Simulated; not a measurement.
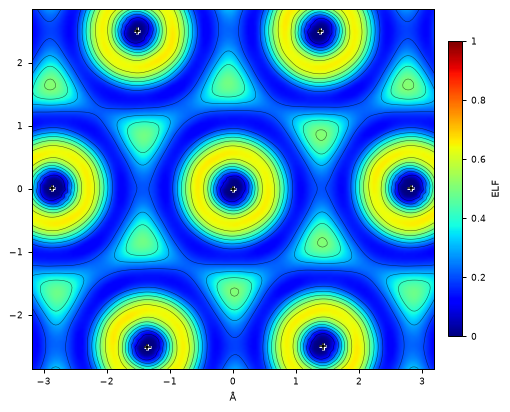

The ELF on a plane through atoms (crosses mark nuclei in the plane).

Theory: DFT LDA, scalar-relativistic, plane waves, PAW.

Candidates:
A. Ti, a = 5.68 Å, b = 5.71 Å, c = 5.73 Å, α = 61.45°, β = 62.17°, γ = 61.33°. Space group P1; changed on purpose from its base cell (all atoms moved at random (sigma 0.03 A a component), cell strained at random (sigma 0.01)); computed pressure about −7 GPa in this cell; computed without spin polarisation.
B. SiO2, a = 4.99 Å, b = 8.34 Å, c = 5.03 Å, α = 90.00°, β = 119.02°, γ = 90.00°. Space group Pm; a structure from a database of computed crystals, not necessarily the ambient phase; changed on purpose from its base cell (biaxial strain in the a-b plane, c and atoms relaxed: +1.0 %).
C. Al2Ru, a = 4.66 Å, b = 7.92 Å, c = 8.70 Å, α = 90.00°, β = 90.00°, γ = 90.00°. Space group Fddd; a structure from a database of computed crystals, not necessarily the ambient phase; computed without spin polarisation.

### Which candidate gave the map?

Candidate A: Ti on the (001) plane of the conventional cell, which holds Ti. Ti–Ti (2.78 Å): the ELF is about 0.20 at the midpoint; no shared electron pair shows on this line. Ti–Ti (2.82 Å): the ELF is about 0.20 at the midpoint (no localised pair shows between them).

Wall time of the runs: LDA cell relaxation (2 runs, 6 to 12 atoms), 58 s to 2.3 min each; LDA single point (8 atoms), 3.2 min. They ran on 2 threads of various AMD EPYC and Intel Xeon processors. This isn't a like-for-like benchmark. The hosts were shared with other jobs. The program was a development build.
